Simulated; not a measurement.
System: CsHgCl₃, space group Pm-3m (No. 221).

Structure:
```xyz
5
Lattice="5.4400 0.0000 0.0000 0.0000 5.4400 0.0000 0.0000 0.0000 5.4400" Properties=species:S:1:pos:R:3 pbc="T T T"
Cs    0.0000    0.0000    0.0000
Hg    2.7200    2.7200    2.7200
Cl    0.0000    2.7200    2.7200
Cl    2.7200    0.0000    2.7200
Cl    2.7200    2.7200    0.0000
```

How it was computed, with an electronic-structure code: all atoms of one element of a crystal moved along a line, all else fixed, by plane-wave density functional theory with PAW datasets, free energies less that of the undisturbed cell, pressure positive in compression; scalar-relativistic. Level: PBEsol, no spin polarisation.

```csv
setting,value
wave cutoff,420 eV
k mesh,10×10×10
occupations,Gaussian
smearing width,0.15 eV
k shift,"(0, 0, 0) (mesh steps)"
start,as given
moved element,Cs
direction,"(0.7071, -0.7071, 0) (Cartesian unit vector)"
```

The points at displacement −0.375, −0.125, 0.25 and 0.5 follow from computed ones by symmetry.

What does the calculation give for the energy change, force along the direction (sum over moved atoms) and pressure against displacement? The displacement takes the values −0.5000, −0.3750, −0.2500, −0.1250, 0.0000, 0.1250, 0.2500, 0.3125, 0.3750, 0.4375, 0.5000 Å.

The energy rises on both sides of the starting structure, which is therefore a minimum along this path. The energy change is 0.0495 eV/cell at displacement −0.5000 Å and 0.0495 eV/cell at 0.5000 Å; the lowest computed point is at displacement 0.0000 Å (0.0000 eV/cell). The force along the direction (sum over moved atoms) falls from 0.2731 eV/Å at displacement −0.5000 Å to −0.2731 eV/Å at 0.5000 Å, and changes sign near 0.00 Å. The pressure goes from −2.135 GPa at displacement −0.5000 Å to −2.135 GPa at 0.5000 Å, not monotonically, with a low of −2.560 GPa at 0.0000 Å.

| displacement (Å) | energy change (eV/cell) | force along the direction (sum over moved atoms) (eV/Å) | pressure (GPa) |
| --- | --- | --- | --- |
| −0.5000 | 0.0495 | 0.2731 | −2.135 |
| −0.3750 | 0.0234 | 0.1546 | −2.332 |
| −0.2500 | 0.0090 | 0.0809 | −2.462 |
| −0.1250 | 0.0021 | 0.0341 | −2.536 |
| 0.0000 | 0.0000 | 0.0000 | −2.560 |
| 0.1250 | 0.0021 | −0.0341 | −2.536 |
| 0.2500 | 0.0090 | −0.0809 | −2.462 |
| 0.3125 | 0.0151 | −0.1133 | −2.404 |
| 0.3750 | 0.0234 | −0.1546 | −2.332 |
| 0.4375 | 0.0346 | −0.2069 | −2.243 |
| 0.5000 | 0.0495 | −0.2731 | −2.135 |

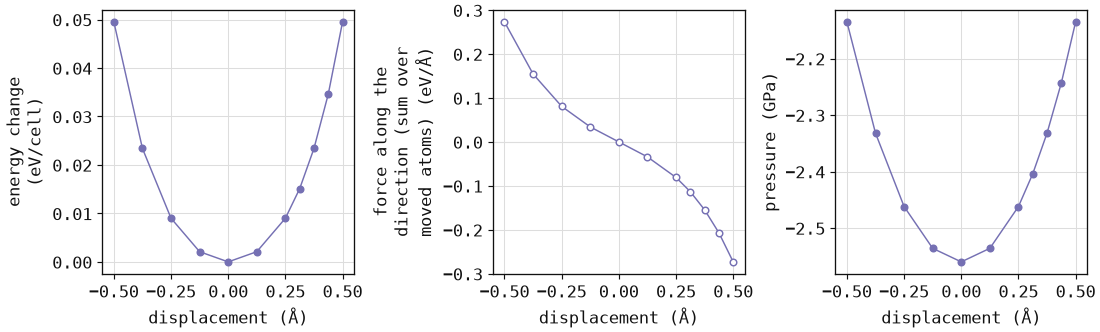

Note: reference crystal is not relaxed.

Timing: 7 of the runs behind this (PBEsol single point; inputs of 5 atoms) took 18 s to 2.1 min of wall time each (median 89 s), on one thread of Arm Neoverse V1. Launch command: `dft run input.yaml --threads 1 --pin off --max-ram 2560MiB --backend cpu --events-out ev --progress --plain --runs-dir out`. The hosts were shared with other jobs. The program was a development build.
